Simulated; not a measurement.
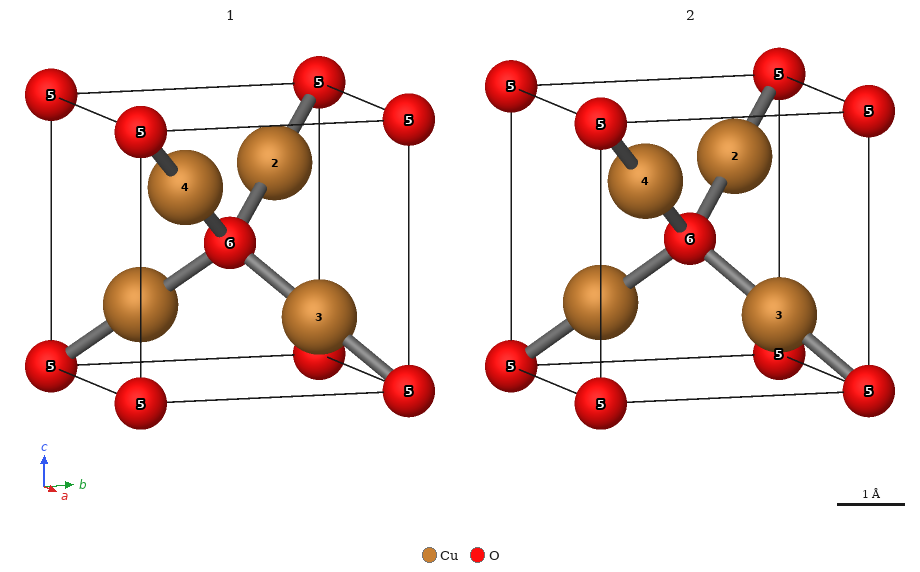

Two geometries of solid Cu2O (set up in Pn-3m): one is the relaxed structure, the other was perturbed away from it. Style: ball-and-stick. Shown: the cell of the calculation, slightly off an axis.

Theory: DFT PBEsol, scalar-relativistic, plane waves, PAW. (plane-wave cutoff 420 eV; k-point mesh 8 × 8 × 8; occupations gaussian; smearing width 0.02 eV; no spin polarisation)

Q: Which one is perturbed?

A: Structure 1 is the perturbed one. Strain along c alone, −3.0 %, is applied. Symmetry leaves the atoms no freedom, so this is a single point. It costs 5.2 meV per atom. Pressure: 0.0 GPa before, 4.2 GPa after. The principal stresses (compression positive) are 4.5 GPa along c and 4.1 GPa across it. All forces vanish by symmetry. Some distances before and after: Cu–O 1.828 → 1.810 Å. The space group (tolerance 0.01 Å) goes from Pn-3m (No. 224) to P4_2/nnm (No. 134).

Of two of the runs behind this (PBEsol single point; inputs of 6 atoms), the shorter took 10 s of wall time and the longer 18 s, on one thread of Arm Neoverse V1 or Arm Neoverse V2. The hosts were shared with other jobs. The program was a development build.
